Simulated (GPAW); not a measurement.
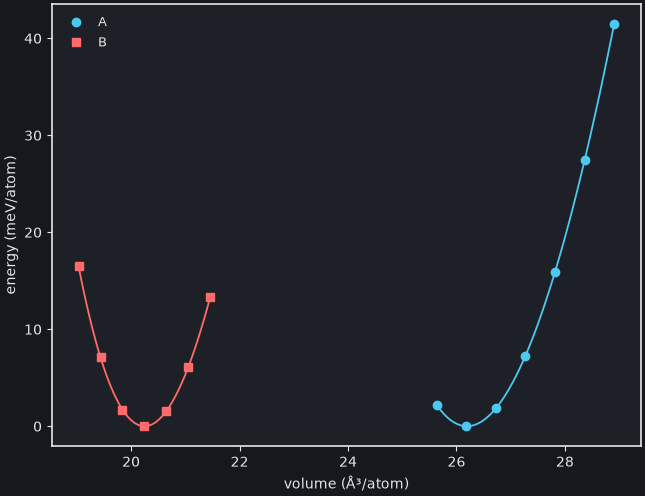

The figure compares two calculations of the energy against volume, each curve from its own zero. The first is for SnSe, space group Fm-3m (No. 225).

The cell holds 2 atoms.

Computed with GPAW 26.7.0: PAW DFT in plane waves, on a grid or in atomic orbitals, no spin polarisation; energies at scaled volumes of the given cell, shape and fractions fixed, counted from the fit's minimum, third-order Birch-Murnaghan fit. Level: PBEsol.

k mesh 8×8×8; occupations Fermi–Dirac; smearing width 0.05 eV; potentials PAW data sets made by gpaw setup for the functional; wave cutoff 600 eV; program settings basis pw.

In the second, Sn is replaced by Mg on all its sites, which gives MgSe in the same structure. The second calculation uses wave cutoff 800 eV.

**Which of A and B is the second calculation, and what did the change do?**

B. The equilibrium volume falls from 26.19 to 20.25 Å³/atom (−23 %) and the bulk modulus rises from 56.5 to 65.1 GPa (+15 %).

V0 and the bulk modulus come from third-order Birch–Murnaghan fits.

Timing: of two timed runs behind this (PBEsol equation of state; inputs of 2 atoms), the shorter took 99 s of wall time and the longer 1.7 min, on one thread of Arm Neoverse V2 or Intel Xeon Platinum 8375C (Ice Lake). The hosts were shared with other jobs, which can slow a run.
